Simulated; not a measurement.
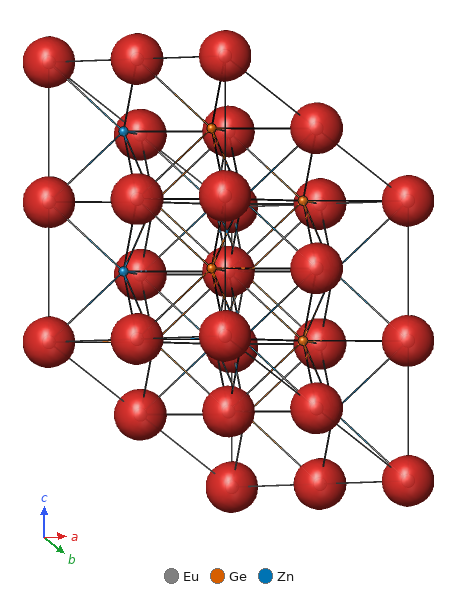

The picture shows: EuZnGe. Isosurface of the spin density at +0.5 e/Å³ (red), seen at an oblique angle. Sticks mark near contacts.

Space group P6₃/mmc (the run itself found P63mc); a cell that goes back to a database of computed crystals (as listed there, or changed since), not necessarily the ambient phase; no Hubbard U on the f states and no spin–orbit coupling; spin-polarised.

Method: DFT PBEsol, scalar-relativistic, plane waves, PAW.

```
CELL_PARAMETERS angstrom
0.00000 0.00000 -8.17141
-4.26653 7.38984 0.00000
8.53306 0.00000 0.00000
ATOMIC_POSITIONS crystal
Eu 0.00000 0.50000 0.50000
Eu 0.00000 0.00000 0.50000
Eu 0.00000 0.50000 0.00000
Eu 0.00000 0.00000 0.00000
Eu 0.50000 0.00000 0.50000
Eu 0.50000 0.50000 0.50000
Eu 0.50000 0.00000 0.00000
Eu 0.50000 0.50000 0.00000
Ge 0.75002 0.16667 0.33333
Ge 0.75002 0.66667 0.33333
Ge 0.75002 0.16667 0.83333
Ge 0.75002 0.66667 0.83333
Ge 0.25002 0.33333 0.16667
Ge 0.25002 0.83333 0.16667
Ge 0.25002 0.33333 0.66667
Ge 0.25002 0.83333 0.66667
Zn 0.24998 0.16667 0.33333
Zn 0.24998 0.66667 0.33333
Zn 0.24998 0.16667 0.83333
Zn 0.24998 0.66667 0.83333
Zn 0.74998 0.33333 0.16667
Zn 0.74998 0.83333 0.16667
Zn 0.74998 0.33333 0.66667
Zn 0.74998 0.83333 0.66667
```

Which atoms carry the moments, and with what signs?

The largest spin moments sit on Eu: +6.7 μB (×8) in one cell of 24 atoms: parallel moments (a ferromagnetic arrangement) in this solution. The cell of the calculation (24 atoms) carries 56.0 μB of net spin moment.

Cost: the PBEsol single point behind this (24 atoms in its input) took 73 s (wall time) on 8 threads of Arm Neoverse V2, with a peak memory of 4.9 GiB. The command was `dft run input.yaml --threads 8 --pin off --max-ram 14336MiB --backend cpu --events-out ev --progress --plain --runs-dir out`. The host was shared with other jobs. The program was a development build.
